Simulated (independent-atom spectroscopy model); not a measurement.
# Cd2SnO4: spectra and optical constants from atomic data

What would one expect for Cd2SnO4? Wanted: its attenuation of X-rays, its core-loss edges, its fluorescence spectrum and its electron mean free paths.

Method: independent atoms, textbook formulas over atomic cross sections; no chemical shifts or fine structure; level and line energies, yields and scattering factors come from tables; computed with independent-atom spectroscopy model, version 2.

## Step 1: Composition and density

* formula: Cd2SnO4
* density: 7.729 g/cm³ (from a deposited cell)
* molar mass: 407.53 g/mol
* atoms per volume: 79.9 per nm³

| element | atoms (%) | mass (%) |
| --- | --- | --- |
| Cd | 28.6 | 55.2 |
| Sn | 14.3 | 29.1 |
| O | 57.1 | 15.7 |

## Step 2: Mass attenuation

Model: mass attenuation by the mixture rule over the Elam, Ravel and Sieber tables (photoabsorption, coherent and incoherent scattering); narrow-beam half-value layer.

The inputs of this calculation:

```json
{
  "elements": ["Cd", "Sn", "O"],
  "counts": [2, 1, 4],
  "density": 7.729,
  "photon_energy": [10.2, 30, 39.5, 59.54, 100, 122.1, 150, 200, 266.0, 300]
}
```

Units: density in g/cm³, photon_energy in keV.

The script writes no log. Its result record:

```text
{
  "status": "converged",
  "mass_attenuation [cm^2/g]": [104.16, 32.84, 16.039, 5.3496, 1.3535, 0.82059, 0.5074, 0.28204, 0.17738, 0.15119],
  "half_value_layer [mm]": [0.0086102, 0.027309, 0.055916, 0.16764, 0.66261, 1.0929, 1.7675, 3.1797, 5.0559, 5.9316],
  "photo_share [%]": [97.83, 97.911, 96.887, 94.01, 85.271, 79.073, 70.509, 55.316, 39.044, 32.73],
  "coherent_share [%]": [2.0995, 1.7492, 2.3813, 3.7226, 6.0089, 6.9599, 7.7766, 8.2455, 7.6616, 7.1453],
  "incoherent_share [%]": [0.070216, 0.33982, 0.73151, 2.2673, 8.7196, 13.967, 21.714, 36.439, 53.294, 60.125]
}
```

Linear coefficient and transmission through 1 mm:

| energy (keV) | μ/ρ (cm²/g) | μ (1/cm) | half-value layer (mm) | through 1 mm |
| --- | --- | --- | --- | --- |
| 10.20 | 104 | 805 | 0.00861 | < 1e-13 |
| 30.00 | 32.8 | 254 | 0.0273 | 9.5e-12 |
| 39.50 | 16.0 | 124 | 0.0559 | 4.1e-06 |
| 59.54 | 5.35 | 41.3 | 0.168 | 0.016 |
| 100.0 | 1.35 | 10.5 | 0.663 | 0.35 |
| 122.1 | 0.821 | 6.34 | 1.09 | 0.53 |
| 150.0 | 0.507 | 3.92 | 1.77 | 0.68 |
| 200.0 | 0.282 | 2.18 | 3.18 | 0.80 |
| 266.0 | 0.177 | 1.37 | 5.06 | 0.87 |
| 300.0 | 0.151 | 1.17 | 5.93 | 0.89 |

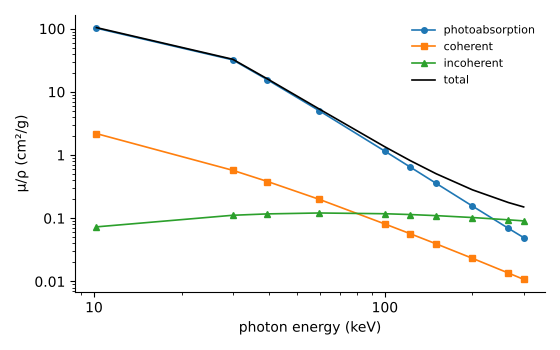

Mass attenuation by process at the energies asked; the lines only join the points, and edges between them don't show.

## Step 3: Core-loss edges

Model: core-loss signal of a thin specimen = atoms x partial cross section (first Born, Dirac-Hartree-Slater continuum), each subshell from its own tabulated edge; single scattering, no white lines; K, p, d and f edges from 35 to 3200 eV, the lower partner alone where a pair is split widely.

The inputs of this calculation:

```json
{
  "elements": ["Cd", "Sn", "O"],
  "counts": [2, 1, 4],
  "density": 7.729,
  "beam_energy": 100,
  "collection_angle": 20,
  "window": 50
}
```

Units: density in g/cm³, beam_energy in keV, collection_angle in mrad, window in eV.

The script writes no log. Its result record:

```text
{
  "status": "converged",
  "edge_element": ["Cd", "Sn", "Cd", "Sn", "O", "Cd", "Sn"],
  "edge_name": ["N23", "N23", "M45", "M45", "K", "M3", "M3"],
  "edge_energy [eV]": [63.9, 83.6, 405.2, 484.9, 532.0, 618.4, 714.6],
  "edge_cross_section [b]": [49959.0, 28853.0, 5199.6, 6593.1, 1200.9, 690.92, 538.95],
  "edge_signal [% of strongest]": [100.0, 28.877, 10.408, 6.5985, 4.8075, 1.383, 0.5394]
}
```

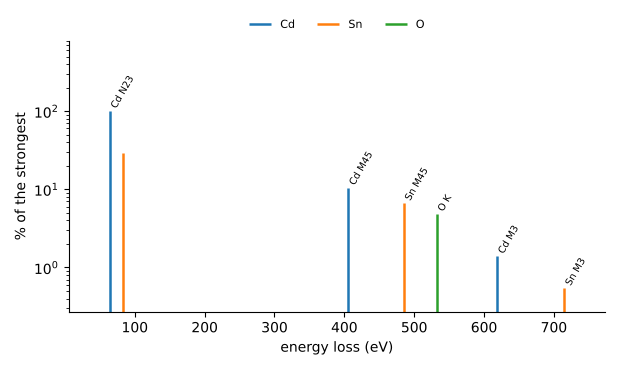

Stick spectrum (EELS); heights are relative areas.

## Step 4: XRF spectrum

Model: primary fluorescence of a thick sample under monochromatic X-rays (Sherman equation, cascade cross sections of xraylib); no secondary enhancement or detector response; lines over 1 keV and 0.3 percent, close pairs merged; depth is the 1/e depth of the way in and out.

The inputs of this calculation:

```json
{
  "elements": ["Cd", "Sn", "O"],
  "counts": [2, 1, 4],
  "density": 7.729,
  "photon_energy": 15.0,
  "incidence_angle": 90,
  "take_off_angle": 30
}
```

Units: density in g/cm³, photon_energy in keV, incidence_angle in degrees, take_off_angle in degrees.

The script writes no log. Its result record:

```text
{
  "status": "converged",
  "line_element": ["Cd", "Cd", "Sn", "Cd", "Sn", "Cd", "Cd", "Cd", "Sn", "Cd", "Sn", "Cd", "Sn", "Sn", "Cd", "Sn", "Sn"],
  "line_name": ["Ll", "Ln", "Ll", "La1+2", "Ln", "Lb1", "Lb3+4", "Lb6", "La1+2", "Lb2+15", "Lb1", "Lg1", "Lb3+4", "Lb2+15", "Lg2+3", "Lg1", "Lg2+3"],
  "line_energy [keV]": [2.7673, 2.9568, 3.045, 3.1331, 3.2723, 3.3165, 3.3886, 3.4299, 3.4431, 3.5282, 3.6628, 3.7177, 3.7343, 3.9049, 3.9511, 4.1322, 4.3761],
  "line_intensity [% of strongest]": [2.7617, 1.037, 2.1085, 100.0, 0.9277, 46.819, 23.49, 0.90274, 75.96, 13.447, 18.919, 2.8437, 11.272, 4.2043, 1.7713, 1.7273, 2.1885],
  "line_depth [um]": [1.0045, 1.1786, 1.2659, 1.3575, 1.5094, 1.5595, 1.643, 1.6918, 1.7077, 1.8112, 0.88721, 0.91981, 0.71698, 0.79821, 0.66736, 0.67062, 0.7053]
}
```

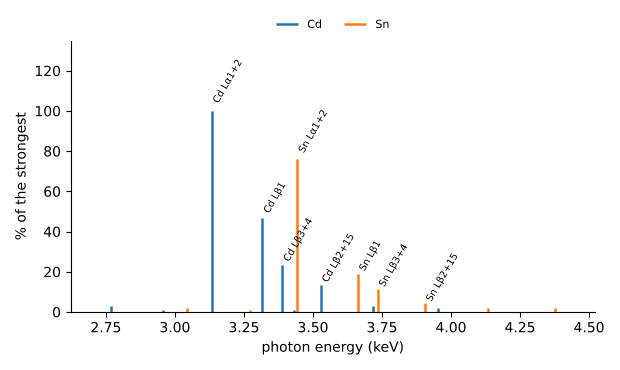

Stick spectrum (XRF), without widths or background.

## Step 5: Inelastic and elastic paths

Model: electron mean free paths: inelastic by TPP-2M with the stated gap parameter, elastic and transport from Dirac partial-wave cross sections of free atoms, attenuation length as the inelastic path times 1 - 0.738 albedo.

The inputs of this calculation:

```json
{
  "elements": ["Cd", "Sn", "O"],
  "counts": [2, 1, 4],
  "density": 7.729,
  "electron_energy": [498.0, 500.0, 700.0, 1000.0, 1200.0, 3620.0, 8000.0, 10000.0],
  "valence_electrons": 52,
  "tpp_gap_parameter": 0.0
}
```

Units: density in g/cm³, electron_energy in eV, tpp_gap_parameter in eV.

The script writes no log. Its result record:

```text
{
  "status": "converged",
  "inelastic [nm]": [1.0084, 1.0111, 1.2783, 1.6594, 1.9037, 4.5557, 8.7865, 10.605],
  "elastic [nm]": [0.6382, 0.63951, 0.7659, 0.92952, 1.0291, 1.9623, 3.2513, 3.7563],
  "transport [nm]": [2.1923, 2.1997, 3.1068, 4.6623, 5.8457, 25.722, 83.36, 116.76],
  "albedo": [0.31505, 0.31491, 0.29151, 0.26249, 0.24566, 0.15046, 0.095354, 0.083268],
  "attenuation_length [nm]": [0.77391, 0.77611, 1.0033, 1.3379, 1.5586, 4.0499, 8.1682, 9.9534],
  "plasmon_energy [eV]": 28.601
}
```

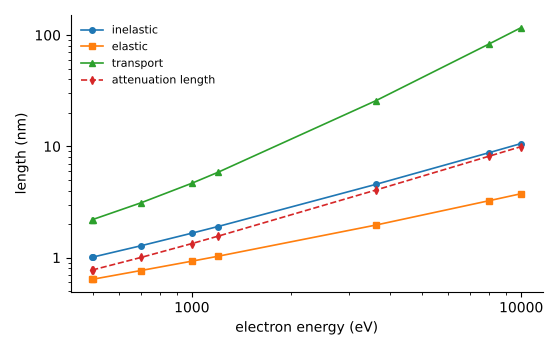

Mean free paths and the attenuation length against electron energy.

## Step 6: Results

| quantity | value |
| --- | --- |
| half-value layer at 10.20 and 300.0 keV | 0.00861 and 5.93 mm |
| strongest loss edge | Cd N23, 63.90 eV |
| strongest fluorescence line | Cd Lα1+2, 3.133 keV |
| depth of that line | 1.36 μm |
| inelastic path at 1000 eV | 1.66 nm |
| attenuation length there | 1.34 nm |
| free-electron plasmon energy | 28.6 eV |

Absorption leads at 200.0 keV and Compton scattering from 266.0 keV on. The strongest feature of the loss spectrum is Cd N23 at 63.90 eV. With 29 % of the atoms, Cd carries 73 % of the listed signal. Cd N23 and Sn N23 lie only 20 eV apart and may overlap. The strongest feature of the fluorescence is Cd Lα1+2 at 3.133 keV. With 29 % of the atoms, Cd carries 62 % of the listed signal. O shows nothing within the model's range and threshold. Cd Lβ1 and Sn Lα1+2 lie only 130 eV apart and may overlap, as may others. Three attenuation lengths at 1000 eV make 4.0 nm, the depth that gives 95 % of the signal at normal exit. Above that the inelastic path grows about as energy to the power 0.81. With the gap parameter at zero the paths are too short if the compound is an insulator. Bonding is absent from the model, so shifts and fine structure near edges are missing.
